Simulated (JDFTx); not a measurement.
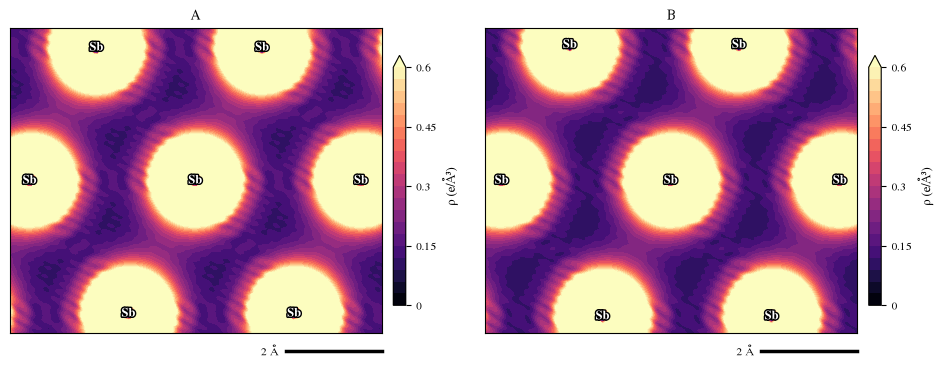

Sb. The valence charge density (pseudo) of two cells that differ in size, on the (010) plane of each (indices in the axes of the calculation cell), at one length scale and on one colour scale: B has 27.5 Å³ an atom and A 25.9.

Space group I4/mmm; a cell that goes back to a database of computed crystals (as listed there, or changed since), not necessarily the ambient phase.

These are results of Kohn-Sham DFT of a periodic cell, PBEsol, PseudoDojo-SR-PBEsol-0.4.1-standard in JDFTx, not measurements.

In a pseudopotential calculation such maps are meaningful between the atoms, not at the nuclei.

### What changes from the larger cell to the smaller?

From the larger cell to the smaller, the shortest Sb–Sb contact goes from 3.17 to 3.11 Å, and the density at its midpoint from 0.21 to 0.23 e/Å³; the pressure goes from −2.5 to 1.5 GPa.

Run times: of two timed runs behind this (PBEsol equation of state), the shorter took 65 s of wall time and the longer 69 s, on one thread of AMD EPYC 9R45 (Zen 5). Launch command: `jdftx -c 1 -i Sb.in -o Sb.out`. The hosts were shared with other jobs, which can slow a run.
